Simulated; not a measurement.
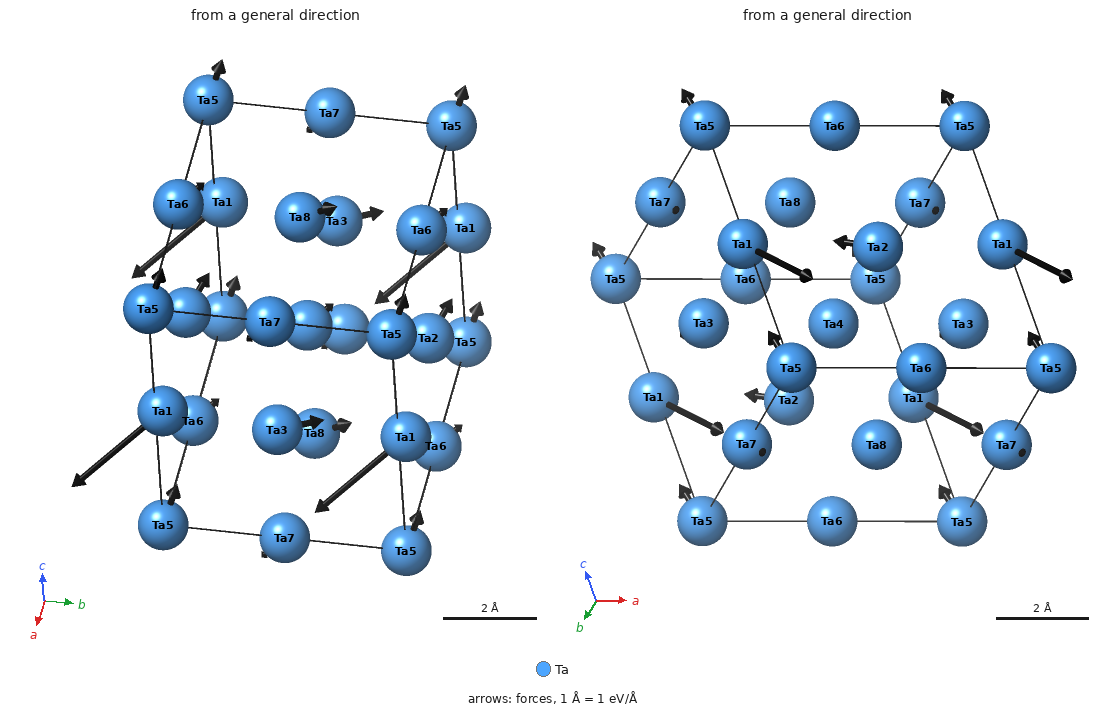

View from two general directions, drawn as a spheres-only model. The edges of the simulation cell are marked. The arrows are the computed forces on the atoms.

System: Ta. All computed values are from DFT PBEsol, scalar-relativistic, plane waves, PAW. Settings: wavefunction cutoff 420 eV, a 14×14×14 k-point mesh, Gaussian smearing of 0.15 eV, no spin polarisation.

### Is this an equilibrium geometry?

No. The atoms still feel forces of up to about 2.1 eV/Å, far above a usual threshold of 0.01 to 0.03 eV/Å.

### Where does the largest force act?

Ta1, about 2.1 eV/Å.

The cell started as a structure as deposited in the Crystallography Open Database. The cell was then strained or its atoms displaced on purpose. It went into a calculation with the program.

Timing: the PBEsol single point behind this (8 atoms in its input) took 1.9 min of wall time on 2 threads of Arm Neoverse V2, with a peak memory of 1.5 GiB. The host was shared, and the program was a development build.
